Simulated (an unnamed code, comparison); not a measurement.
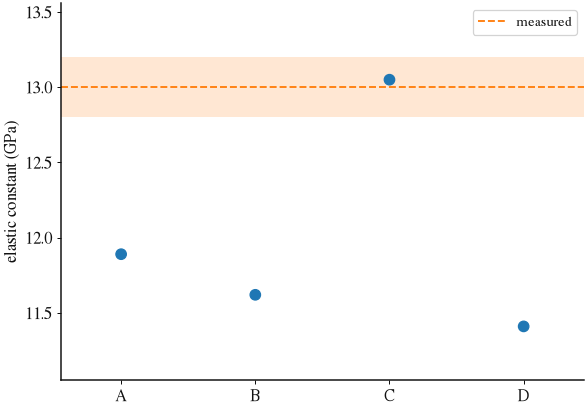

The figure shows the elastic constant C12 by several levels of theory beside the measured value for NaCl (B1 rocksalt), space group Fm-3m (No. 225). The labels are replaced by letters. In alphabetical order the cases are: LDA; PBE; PBEsol; r2SCAN. The band shows the stated uncertainty of the measurement.

Starting cell:
```
CELL_PARAMETERS angstrom
0.00000 2.81000 2.81000
2.81000 0.00000 2.81000
2.81000 2.81000 0.00000
ATOMIC_POSITIONS crystal
Na 0.00000 0.00000 0.00000
Cl 0.50000 0.50000 0.50000
```

Computed with the unnamed code: density functional and related methods for the ideal system with static nuclei, beside a published experiment.

- measurement temperature: 300 K

The measurement: earlier experiment.

> Which letter stands for which level of theory?

A: PBE (11.89 GPa); B: r2SCAN (11.62 GPa); C: LDA (13.05 GPa); D: PBEsol (11.41 GPa).

Note: measured value quoted from an earlier experiment; about the measurement: Literature value at room temperature; about the measurement and the calculation: same elastic constant; room-temperature measurement against static calculation; runs made as convergence tests (coarser mesh, lower cutoff, thinner slab) are left out here.

Notes kept with the whole set of runs made for this paper; some concern runs or levels that aren't shown here:
- Warning in the output of PBE, cutoff lowered to 240 eV elastic on 8×8×8: Warning: basis.ecutwfc = 240 eV is below the records' recommended 420 eV, and the density's cutoff is lower with it unless basis.ecutrho_ratio is high enough to keep the records' density cutoff: compare with a run at a higher cutoff
- The PBE, cutoff lowered to 240 eV energy-volume fit is poor and is not used.
- The levels marked 'coarse k mesh' or 'cutoff lowered' are unconverged on purpose, to show what the saving costs.
- The runs used are flagged as follows: the cutoff lies below the one recommended for the datasets (PBE, cutoff lowered to 240 eV elastic on 8×8×8).
- A check of the database entry that serves as start cell says: an axis about 0.4 % short against later determinations. It is no reference to that extent; relaxed levels don't depend on it.
- Finished on this crystal but giving none of the quantities compared: G0W0 on PBE, dielectric-dependent PBE0, r2SCANh, LC-wPBE.

Timing: 14 of the runs behind this (unnamed code; inputs of 2 atoms) needed 1.2 to 16 s of wall time each (median 3.9 s), on 1 to 4 threads of various Arm Neoverse and Intel Xeon processors. For example: PBE cell relaxation (3 runs), 1.2 to 5 s each on one thread; PBE+D3(BJ) cell relaxation, 2.8 s on one thread; PBEsol cell relaxation, 3.1 s on one thread; r2SCAN cell relaxation, 4 s on one thread; LDA elastic-constant run, 8.4 s on one thread; r2SCAN elastic-constant run, 16 s on one thread. Launch command of the longest: `dft run input.yaml --threads 1 --pin off --max-ram 2560MiB --backend cpu --events-out ev --progress --plain --runs-dir out`. The times give a sense of scale, and aren't a controlled comparison. The hosts were shared, and the unnamed code was a development build.
